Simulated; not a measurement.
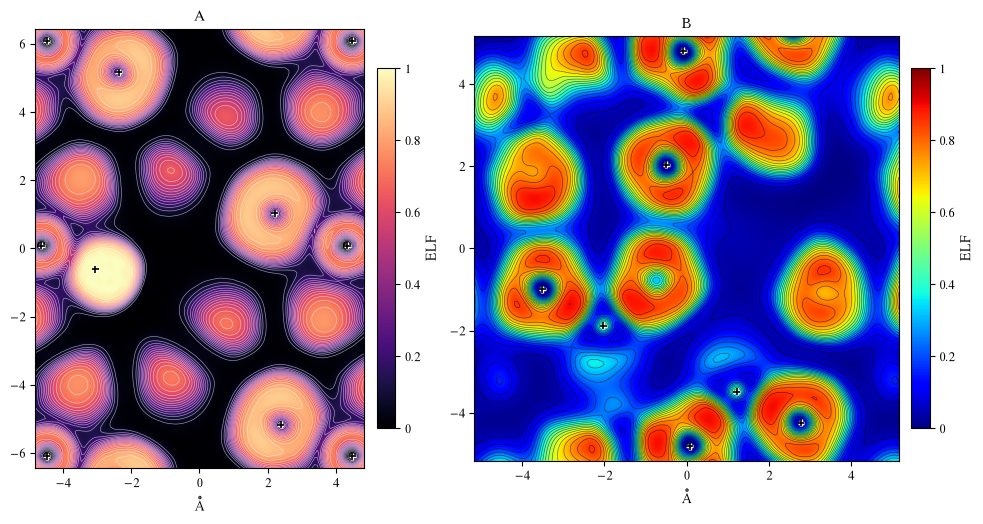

The ELF of 2 systems, each on a plane through atoms (crosses mark nuclei in the plane).

Computed with an electronic-structure code, DFT, PBE, plane-wave PAW, default files, scalar-relativistic.

System 1: HW4Cl23 (cell with a defect), the (110) plane of the calculation cell. 

```xyz
28
Lattice="-6.0880 -3.5149 5.5600 6.0880 -3.5149 5.5600 0.0000 7.0298 5.5600" Properties=species:S:1:pos:R:3 pbc="T T T"
W    -6.0538   -3.4969    5.5792
W    -0.0472    3.4221   11.0330
W     3.0394   -1.7208   11.1127
W     3.0382    1.7383    5.5982
H     0.6385   -2.3735    6.4636
Cl   -5.1346   -1.8576    6.9027
Cl   -2.1456   -0.1337   12.4950
Cl   -2.1338    3.4330    6.8824
Cl    1.1590    1.7068    6.9226
Cl    1.1686   -1.7427   12.4520
Cl   -1.7781   -3.4266    6.9391
Cl    4.2515   -3.5219    6.9170
Cl   -2.1004    0.1632    6.8600
Cl    3.9967    0.1237    6.9226
Cl    1.0051    5.4353    6.9005
Cl    1.0051    2.0330   12.4924
Cl   -1.0018    1.7745    9.6856
Cl    5.1999    1.8946    9.8170
Cl    2.1268    0.1040    4.2654
Cl    2.1097   -3.3341    9.7630
Cl   -1.1671   -1.7345    9.8421
Cl   -1.1620    1.8235    4.2398
Cl    1.9051    3.6288    9.8840
Cl   -4.1838    3.5622    9.8020
Cl    2.0764   -0.1139    9.7786
Cl   -4.0088   -0.1631    9.8292
Cl   -0.9338   -5.4011    9.8152
Cl   -0.8692   -1.8225    4.3249
```

System 2: Si3N4, the (111) plane of the conventional cell. Space group P31c.

```xyz
28
Lattice="7.7910 0.0000 0.0000 -3.8955 6.7472 0.0000 0.0000 0.0000 5.6492" Properties=species:S:1:pos:R:3 pbc="T T T"
Si   -1.3525    3.4547    3.8530
Si    1.5799    3.8486    3.8530
Si   -0.2275    6.1912    3.8530
Si    3.6681    0.5560    1.0284
Si    2.5431    3.2925    1.0284
Si    5.4754    2.8986    1.0284
Si    1.3228    1.1299    2.6795
Si    6.1512    0.5805    2.6795
Si    4.2127    5.0367    2.6795
Si    0.3171    1.7105    5.5041
Si   -2.5728    5.6173    5.5041
Si    2.2556    6.1667    5.5041
N     0.0000    0.0000    2.6837
N     0.0000    0.0000    5.5083
N     0.0000    4.4982    3.5322
N     3.8955    2.2490    0.7076
N     2.7314    4.1162    2.5694
N     2.8605    0.3074    2.5694
N     6.0945    2.3236    2.5694
N     2.1990    4.4236    5.3940
N    -1.1641    2.6310    5.3940
N    -1.0350    6.4398    5.3940
N     1.2140    2.1505    4.0717
N     1.4262    6.7233    4.0717
N    -2.6401    4.6206    4.0717
N     1.2554    2.1266    1.2471
N     5.1094    4.5967    1.2471
N     5.3216    0.0240    1.2471
```

**Which map belongs to which system?**

Panel A is system 1, HW4Cl23: the plane holds W, H and Cl. W–H (1.72 Å): the ELF climbs to about 1 towards the hydrogen. Panel B is system 2, Si3N4: the plane holds Si and N. Si–N (1.73 Å): the ELF peaks at about 0.90 between the atoms; a shared but strongly polarised pair.

Time and hardware: of two timed runs behind this (inputs of 28 atoms), the shorter took 4.2 min of wall time and the longer 7.8 min, on one thread of Arm Neoverse V1. Launch command of the longer: `dft run input.yaml --threads 1 --pin off --max-ram 3072MiB --backend cpu --events-out ev --progress --plain --runs-dir out`. The hosts were shared, and the program was a development build.
